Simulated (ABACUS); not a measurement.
## Electronic-structure run, with input and output: Sn (part 3 of 3)

The same run, continued: Sn (2 atoms in the cell); Kohn-Sham DFT of a periodic cell, PBE, spin-orbit coupling, PseudoDojo NC FR 0.4 PBE stringent, no spin polarisation (ABACUS 3.10.1); cutoff 1401.39 eV, 4×4×4 k-mesh, fermi-dirac of 0.05 eV. The structure derives from an entry of the Crystallography Open Database.

Geometry of the input (Å; fractional positions):
```
0.0000  3.2333  3.2333
3.2333  0.0000  3.2333
3.2333  3.2333  0.0000
Sn 0.7500  0.7500  0.7500
Sn 0.5000  0.5000  0.5000
```

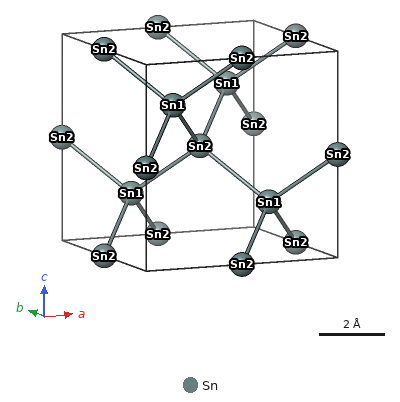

The structure as given in the input (ball-and-stick view of the cell 4 times as large as that of the calculation, set on its symmetry axes, seen slightly off an axis; atoms are numbered from 1 in the order of the input).

Standard output, continued
```
 -------------------------------------------
 START CHARGE      : atomic
 ITER     TMAGX      TMAGY      TMAGZ       AMAG        ETOT/eV          EDIFF/eV         DRHO
 GE1      1.53e-15  -2.26e-15   1.53e-15   6.82e-15  -1.20555925e+04   0.00000000e+00   2.2565e-02
 GE2      3.26e-16   1.93e-15   1.47e-15   5.81e-15  -1.20555891e+04   3.41162984e-03   1.4353e-02
 GE3      6.14e-16   3.03e-15   9.70e-16   6.97e-15  -1.20555926e+04  -3.53509306e-03   1.9950e-03
 GE4      3.21e-15  -2.70e-15   1.74e-15   7.78e-15  -1.20555934e+04  -7.25432311e-04   5.1086e-04
 GE5      1.36e-17  -2.11e-16   1.43e-15   5.77e-15  -1.20555934e+04  -3.83030269e-05   1.3390e-04
 GE6     -1.11e-15   3.91e-16   1.78e-16   6.49e-15  -1.20555934e+04  -2.44942975e-06   2.4528e-05
 GE7     -4.77e-15   1.06e-15   9.73e-16   9.33e-15  -1.20555934e+04  -4.95451914e-08   9.2040e-07
 GE8     -9.39e-16   1.63e-15  -5.44e-16   6.25e-15  -1.20555934e+04   2.66047670e-10   6.6905e-07
 GE9     -5.27e-17   2.67e-15   1.70e-15   6.73e-15  -1.20555934e+04  -6.86774219e-10   3.3924e-08
----------------------------------------------------------------
 TOTAL-STRESS (KBAR)
----------------------------------------------------------------
        48.2195311919         0.0000000002         0.0000000002
         0.0000000002        48.2195311918        -0.0000000002
         0.0000000002        -0.0000000002        48.2195311921
----------------------------------------------------------------
 TOTAL-PRESSURE: 48.219531 KBAR
```

Summary

| quantity | value |
| --- | --- |
| outcome | converged |
| space group (tolerance 0.01 Å) | Fd-3m (227) |
| electrons treated | 44 |
| free energy | −12055.5934 eV |
| Fermi energy of the self-consistent step | 9.794 eV |
| gap on the k-point mesh | none (metallic) |
| pressure | 4.82 GPa |
| largest force (length of the vector) | under 0.001 eV/Å |

Notes

Points of doubt noted for this run: home made orbitals.

Hardware: 4 MPI ranks of AMD EPYC 7R43 (Zen 3). The host was shared with other jobs.
